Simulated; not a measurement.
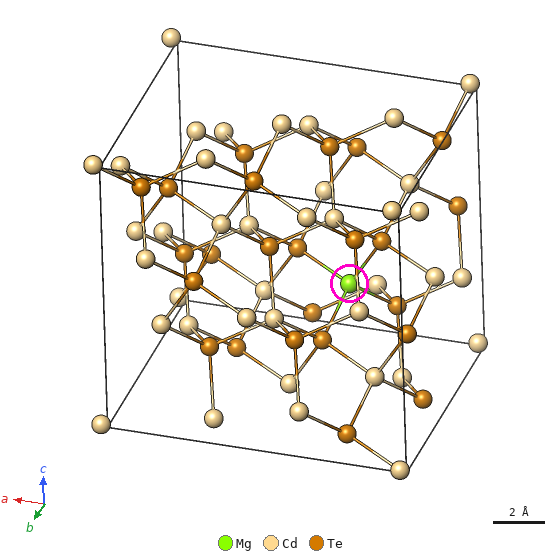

The figure gives a ball-and-stick picture of the atoms, viewed from a general direction. The frame is the supercell; atoms at its boundary are shown with their periodic copies. The host is CdTe, in a cell of 48 sites, and the cell is neutral. A ring marks the defect's site.

Name the defect and give its surroundings.

Answer. Magnesium on a cadmium site (a substitutional impurity). It is bonded to four Te in a tetrahedral arrangement at about 2.8 Å.

The atoms were relaxed in the host's cell with the program, DFT PBE, scalar-relativistic, plane waves, PAW.

Run time: the PBE relaxation behind this took 3.3 min (wall time) on 4 threads of Intel Xeon 6975P-C (Granite Rapids). Shared machine; development build.
